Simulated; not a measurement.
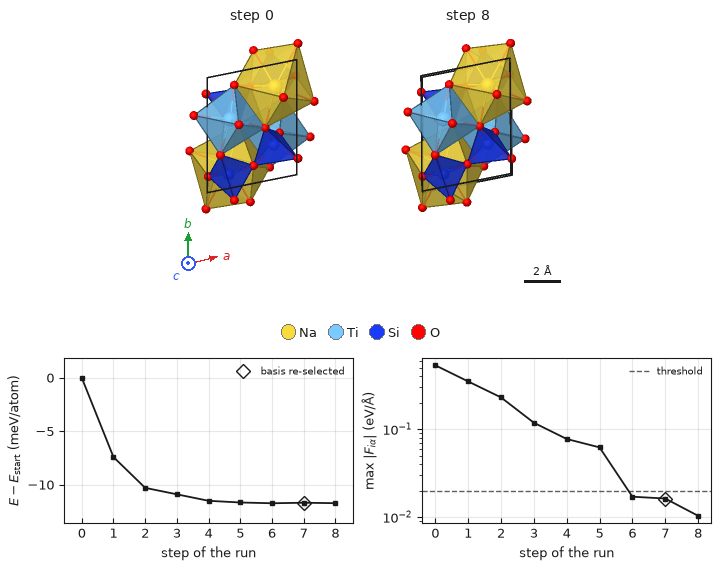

First and last geometry of a relaxation of a crystal of NaTiSi2O6 (set up in P-1), with the history of the run. Style: polyhedral. Shown: the cell of the calculation, along the c axis.

Level of theory: DFT PBE+D3(BJ), scalar-relativistic, plane waves, PAW.

Input file:
```yaml
crystal:
  lattice:
    - [5.2993, 0.0, 0.0]
    - [1.3875571048, 6.3907005438, 0.0]
    - [1.4060005494, 0.3185776133, 6.4406265813]
  atoms:
    - { symbol: Na, position: [0.7579, 0.8034, 0.6992] }
    - { symbol: Na, position: [0.2421, 0.1966, 0.3008] }
    - { symbol: Ti, position: [0.2571, 0.5979, 0.90436], spin: 0.71 }
    - { symbol: Ti, position: [0.7429, 0.4021, 0.09564], spin: 0.71 }
    - { symbol: Si, position: [0.7417, 0.3002, 0.6149] }
    - { symbol: Si, position: [0.2583, 0.6998, 0.3851] }
    - { symbol: Si, position: [0.2409, 0.1223, 0.7951] }
    - { symbol: Si, position: [0.7591, 0.8777, 0.2049] }
    - { symbol: O, position: [0.8053, 0.3932, 0.3832] }
    - { symbol: O, position: [0.1947, 0.6068, 0.6168] }
    - { symbol: O, position: [0.6455, 0.4644, 0.8] }
    - { symbol: O, position: [0.3545, 0.5356, 0.2] }
    - { symbol: O, position: [0.5181, 0.1547, 0.6409] }
    - { symbol: O, position: [0.4819, 0.8453, 0.3591] }
    - { symbol: O, position: [0.0128, 0.1391, 0.6579] }
    - { symbol: O, position: [0.9872, 0.8609, 0.3421] }
    - { symbol: O, position: [0.1481, 0.3055, 0.9607] }
    - { symbol: O, position: [0.8519, 0.6945, 0.0393] }
    - { symbol: O, position: [0.3031, 0.8875, 0.8932] }
    - { symbol: O, position: [0.6969, 0.1125, 0.1068] }
basis:
  ecutwfc: 420
kpoints:
  mp_grid: { grid: [6, 6, 6] }
hamiltonian:
  xc: pbe
  dispersion: d3bj
scf:
  occupations: { method: gaussian, width: 0.1 }
output:
  forces: true
  stress: true
  eigenvalues: true
  populations: true
magnetization:
  spin_polarized: true
relax:
  adjacent_minimum: "off"
  f_tol: 0.02
  max_steps: 70
  cell: { stress_tol: 0.1 }
```

Run as
```bash
dft run input.yaml --threads 4 --pin off --max-ram 9216MiB --backend cpu --events-out ev --progress --plain --runs-dir out
```

### Read the history and describe the run.

The run was cut off at its time limit before it had confirmed the relaxation, so the last structure need not be the relaxed one. After 7 accepted moves (8 points after the start) the energy has fallen by 11.7 meV per atom. The largest force component goes from 0.53 to 0.01 eV/Å. Pressure: 3.09 GPa at the start and 0.02 GPa at the end. At 1 point the geometry stayed and the basis and grid were re-selected for the new cell (energy shift of less than 0.05 meV per atom at most each time). The largest moves relative to the cell, 0.099 Å, are those of O17 and O18. O17 goes roughly along [0 −2 1]. By element the largest moves are O 0.099 Å, Ti 0.092 Å, Na 0.075 Å, Si 0.071 Å. The drawn cell changes as follows: a 5.299 → 5.247 Å (−1.0 %), b 6.540 → 6.575 Å (+0.5 %), c 6.600 → 6.575 Å (−0.4 %), α 84.7° → 83.2°, β 77.7° → 78.4°, γ 77.8° → 78.4°; the volume changes by −0.6 %. Some distances before and after: Na1–O14 2.893 → 2.705 Å, Ti3–Ti4 3.221 → 3.036 Å, Na1–O15 2.777 → 2.706 Å, Na1–O19 2.450 → 2.386 Å. Bond angles that change, for instance: O12–Ti4–O17 171.6° → 179.5°, O17–Ti4–O18 80.4° → 87.4°, Ti3–O18–Ti4 99.6° → 92.6°. The space group (tolerance 0.01 Å) goes from P-1 (No. 2) to C2/c (No. 15). Cost: 28 min on 4 threads of Arm Neoverse N1 (shared host), peak memory 2.9 GiB.

| step | E − E(0), meV/atom | largest force component, eV/Å | pressure, GPa | volume, Å³/atom | note |
| --- | --- | --- | --- | --- | --- |
| 0 | 0.00 | 0.5346 | 3.09 | 10.906 |  |
| 1 | -7.41 | 0.3498 | 1.12 | 10.939 |  |
| 2 | -10.29 | 0.2301 | -0.25 | 10.891 |  |
| 3 | -10.89 | 0.1184 | -0.16 | 10.897 |  |
| 4 | -11.50 | 0.0773 | 0.01 | 10.862 |  |
| 5 | -11.66 | 0.0620 | -0.04 | 10.851 |  |
| 6 | -11.73 | 0.0170 | -0.02 | 10.851 |  |
| 7 | -11.68 | 0.0162 | -0.03 | 10.851 | same geometry, new basis |
| 8 | -11.72 | 0.0103 | 0.02 | 10.845 |  |
